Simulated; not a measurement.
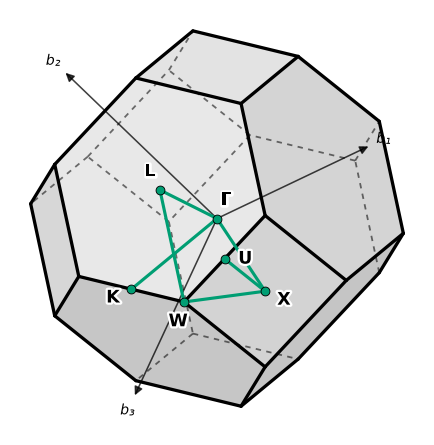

The figure shows the first Brillouin zone with its special points and a band path. Crystal: SrCl2, a calculation's input that goes back to an entry of the Crystallography Open Database (an earlier step may have relaxed or displaced it). The drawing is computed from the coordinates (standard cell, symmetry found to 0.002 Å).

Labels and path follow the convention of Hinuma et al. (2017), as computed by seekpath; the arrows show the directions of the reciprocal primitive vectors b₁, b₂, b₃.

Which Bravais lattice has this zone?

A face-centred cubic lattice (cF; extended symbol cF2). The zone is a truncated octahedron in its combinatorial type: 14 faces (6 with 4 edges, 8 with 6 edges), 36 edges, 24 vertices.

In which order does the conventional band path visit the special points?

Γ–X–U | K–Γ–L–W–X

Timing: the calculation behind this (3 atoms in its input) needed 32 s on one thread (processor not recorded). The program was a development build.
